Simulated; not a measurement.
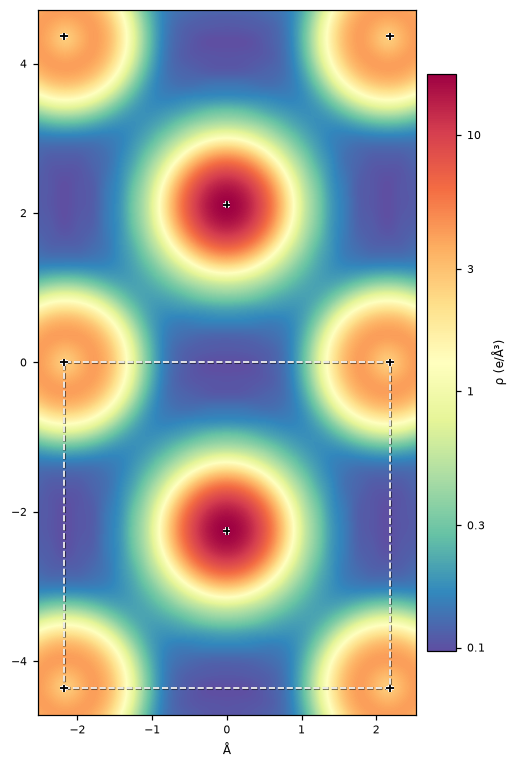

The valence electron density on a plane through atoms (crosses mark nuclei in the plane).

Theory: DFT PBEsol, plane waves, PAW.

Candidates:
A. ZrHg3, a = 4.37 Å, b = 4.37 Å, c = 4.37 Å, α = 90.00°, β = 90.00°, γ = 90.00°. Space group P1.
B. Bi2Te3, a = 4.39 Å, b = 4.39 Å, c = 30.50 Å, α = 90.00°, β = 90.00°, γ = 120.00°. Space group R-3m.
C. MgO, a = 5.64 Å, b = 5.64 Å, c = 5.64 Å, α = 90.00°, β = 90.00°, γ = 90.00°. Space group Pm-3n; a cell that goes back to a database of computed crystals (as listed there, or changed since), not necessarily the ambient phase; computed pressure about −4 GPa in this cell.

Question: Which candidate gave the map?

Answer: Candidate A: ZrHg3 on the (010) plane of the conventional cell, which holds Zr and Hg. Zr–Hg (3.04 Å): ρ at the midpoint is about 0.22 e/Å³. Zr–Hg (3.14 Å): the density is about 0.19 e/Å³ at the midpoint.

Cost: 3 timed runs behind this (inputs of 4 to 12 atoms) took 13 to 17 s of wall time each, on one thread of Arm Neoverse V1 or Arm Neoverse V2. The hosts were shared, and the program was a development build.
